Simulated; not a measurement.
The input:

```
crystal:
  lattice:
    - [0.0, 2.668456, 2.668456]
    - [2.668456, 0.0, 2.668456]
    - [2.668456, 2.668456, 0.0]
  atoms:
    - { symbol: "N", position: [0.5, 0.5, 0.5] }
    - { symbol: La, position: [0.0, 0.0, 0.0] }
  symmetry: { tolerance: 0.0003 }
kpoints:
  mp_grid: { grid: [11, 11, 11], shift: [0, 0, 0] }
  band_path:
    path:
      - [0.0, 0.0, 0.0]
      - [0.5, 0.0, 0.5]
      - [0.625, 0.25, 0.625]
      - [0.375, 0.375, 0.75]
      - [0.0, 0.0, 0.0]
      - [0.5, 0.5, 0.5]
      - [0.5, 0.25, 0.75]
      - [0.5, 0.0, 0.5]
    npoints: 8
magnetization:
  spin_polarized: false
scf:
  occupations: { method: fermi_dirac }
  lower_state_search: "off"
  max_iter: 200
hamiltonian:
  pseudopotentials: { kind: paw }
  xc: r2scan
basis:
  ecutwfc: 500
  fft_grid_basis: typed
output:
  forces: true
  stress: true
  eigenvalues: true
  bader: true
  populations: true
  elf: true
  write_potential: true
  volumetric_format: npy
  dos:
    e_range: [-12, 8]
    de: 0.05
    projected: { site_lists: { La: [La], "N": ["N"] } }
checkpoint:
  read: saved_state
```

What will the band structure look like? The path is Γ–X–U–K–Γ–L–W–X.

The material is gapped. The gap along this path is 0.31 eV and direct: both edges lie at X. The top valence level at X is a single band, not degenerate (spin aside). The next level lies only 0.14 eV lower. The direct gaps are 2.26 eV at K, 2.26 eV at U and 3.50 eV at Γ.

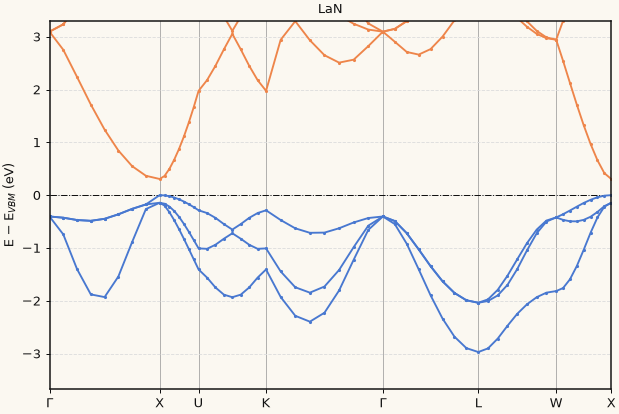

Band structure. Energies are counted from the top of the valence band. The path runs straight from each named point to the next.

The run behind this (2 atoms in its input) took 13 s of wall time on one thread (processor not recorded). The program was a development build.
